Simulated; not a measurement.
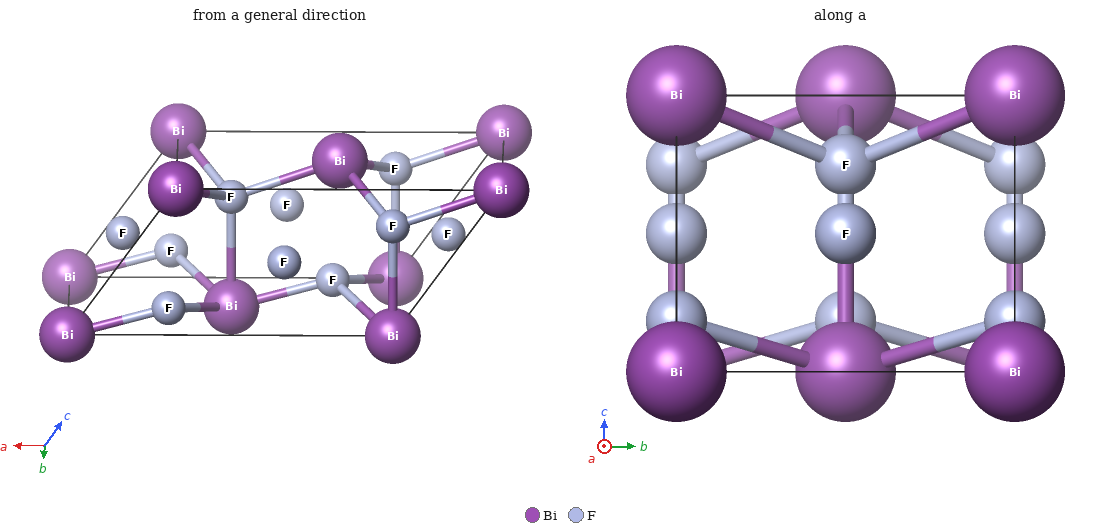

Crystal structure, ball-and-stick style, seen from a general direction and along the a axis. Atoms at the boundary of the conventional unit cell (the box) are drawn once for each face, edge or corner they touch.

Contacts drawn as bonds: Bi–F up to 2.67 Å (cut-off distances).

**Work out the formula from the picture.**

BiF3. The cell holds 2 Bi, 6 F, counting shared atoms by their share.

**Which Bravais lattice does it have?**

Base-centred monoclinic.

**State the space group and its number.**

Cm (No. 8).

The structure comes from a measured structure from the Crystallography Open Database. The cell was then strained or its atoms displaced on purpose. It was run through an electronic-structure code as a DFT input.

At this level of theory the cell isn't at rest (force components up to 1.1 eV/Å), so its distances can differ from those at equilibrium, the more so the softer the solid.

The PBE+D3(BJ) single point behind this (4 atoms in its input) took 17 s of wall time on one thread of Arm Neoverse V2, with a peak memory of 0.43 GiB. The host was shared, so the time is rough. The program was a development build.
